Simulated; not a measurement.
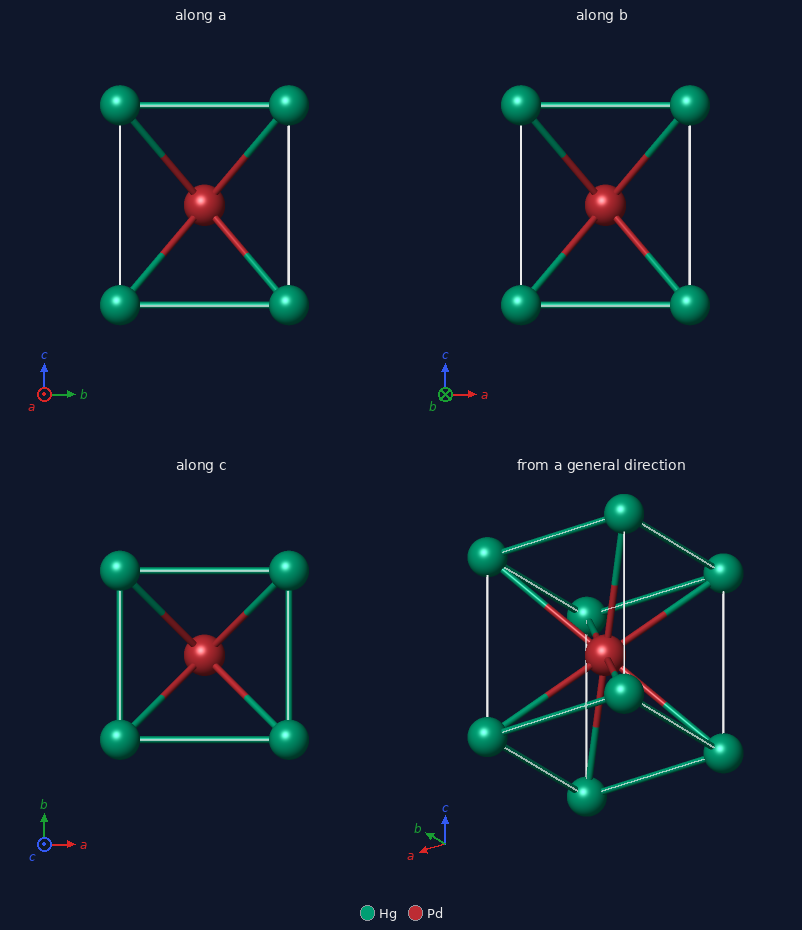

This ball-and-stick model is shown along the a axis, along the b axis, along the c axis and from a general direction. The conventional unit cell is outlined; an atom on or near a face, edge or corner is repeated at each equivalent position.

A stick is drawn for Hg–Hg up to 3.22 Å, Hg–Pd up to 3.22 Å, Pd–Pd up to 3.29 Å (cut-off distances).

Q: What ratio of elements does the structure have?

A: HgPd. The cell holds 1 Hg, 1 Pd, counting shared atoms by their share.

Q: Which Bravais lattice does it have?

A: Primitive tetragonal.

Q: Which space group does it belong to?

A: P4/mmm (No. 123), with Hg on 1a and Pd on 1d.

Q: What extended units do the bonds make?

A: The bonds build a three-dimensional framework.

The model was built from a structure as deposited in the Crystallography Open Database. The cell was then strained or its atoms displaced on purpose. A calculation with the program used it as input.

At this level of theory the run's own cell isn't at rest (stretched, at -7 GPa), so its distances can differ from those at equilibrium, the more so the softer the solid.

Timing: the PBEsol single point behind this (2 atoms in its input) took 20 s of wall time on one thread of Arm Neoverse V1, with a peak memory of 0.47 GiB. Command: `dft run input.yaml --threads 1 --pin off --max-ram 2560MiB --backend cpu --events-out ev --progress --plain --runs-dir out`. The host was shared with other jobs. The program was a development build.
